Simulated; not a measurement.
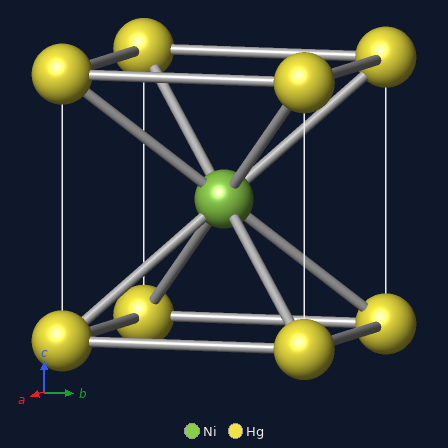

System: NiHg, space group P4/mmm (No. 123). The picture shows the conventional cell.

Structure:
```cif
data_structure
_symmetry_space_group_name_H-M 'P 1'
_symmetry_Int_Tables_number 1
_cell_length_a 3.1017
_cell_length_b 3.1017
_cell_length_c 3.2582
_cell_angle_alpha 90.000
_cell_angle_beta 90.000
_cell_angle_gamma 90.000
_cell_volume 31.35
loop_
_atom_site_label
_atom_site_type_symbol
_atom_site_fract_x
_atom_site_fract_y
_atom_site_fract_z
_atom_site_occupancy
Ni1 Ni 0.50000 0.50000 0.50000 1
Hg1 Hg 0.00000 0.00000 0.00000 1
```

Input of one of the runs behind the figure:
```
crystal:
  lattice:
    - [3.101697, 0.0, 0.0]
    - [0.0, 3.101697, 0.0]
    - [0.0, 0.0, 3.258154]
  atoms:
    - { symbol: Ni, position: [0.5, 0.5, 0.5] }
    - { symbol: Hg, position: [0.0, 0.0, 0.0] }
kpoints:
  mp_grid: { grid: [11, 11, 10] }
  band_path:
    path:
      - [0.0, 0.0, 0.0]
      - [0.0, 0.5, 0.0]
      - [0.5, 0.5, 0.0]
      - [0.0, 0.0, 0.0]
      - [0.0, 0.0, 0.5]
      - [0.0, 0.5, 0.5]
      - [0.5, 0.5, 0.5]
      - [0.0, 0.0, 0.5]
      - [0.0, 0.5, 0.0]
    npoints: 8
scf:
  occupations: { method: fermi_dirac, width: 0.05 }
hamiltonian:
  xc: r2scan
  pseudopotentials: { kind: paw }
output:
  forces: true
  stress: true
  eigenvalues: true
  efg: { contact_densities: true }
  populations: true
  bader: true
  dos: { projected: true, de: 0.2, e_range: [-14, 8] }
```

Computed with an electronic-structure code: periodic Kohn-Sham DFT of a crystal at fixed atoms, scaled to the stated factor times the given cell; pressure positive in compression. Level: r2SCAN, no spin-orbit coupling.

- method: frozen-core PAW
- relativity: scalar
- k mesh: 11×11×10
- occupations: Fermi–Dirac
- smearing width: 0.05 eV
- wave cutoff: 500 eV
- PAW set: soft_2

V(given) is 15.67 Å³/atom.

Describe the result: the pressure and largest field gradient Vzz against V/V(given). The V/V(given) takes the values 0.941, 0.980, 1.000, 1.020, 1.060.

The pressure falls from 3.2 GPa at V/V(given) 0.941 to −10.5 GPa at 1.060, and changes sign near 0.962. The largest field gradient Vzz falls from −1.021 1e21 V/m² at V/V(given) 0.941 to −1.184 1e21 V/m² at 1.060. The volume at zero pressure from a fit of the pressures is 15.1 Å³/atom. The bulk modulus from that fit is 140 GPa.

| V/V(given) | pressure (GPa) | largest field gradient Vzz (1e21 V/m²) |
| --- | --- | --- |
| 0.941 | 3.2 | −1.021 |
| 0.980 | −2.6 | −1.079 |
| 1.000 | −5.0 | −1.120 |
| 1.020 | −7.1 | −1.143 |
| 1.060 | −10.5 | −1.184 |

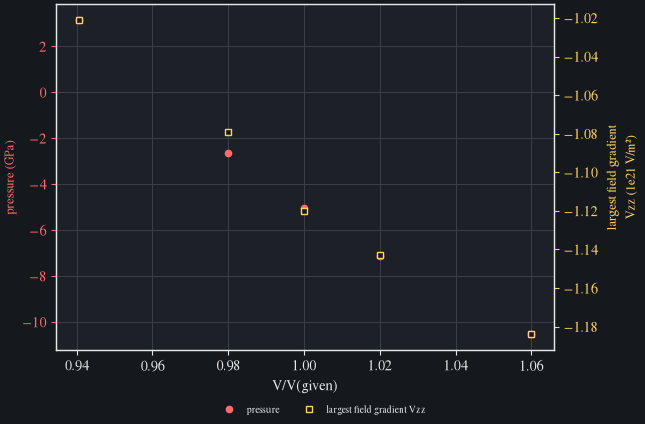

Keep in mind: PAW files made with PBE; field gradient without spin-orbit coupling on heavy atoms; no gap: field gradients move with the k mesh; no spin-orbit coupling on heavy atoms; the atomic fractions, and in a volume scan the shape, are frozen while scaling, which makes layered, chain and framework solids too stiff.

Cost: 5 timed runs behind this (inputs of 2 atoms) needed 14 to 26 s of wall time each (median 16 s), on one thread (processor not recorded). The program was a development build.
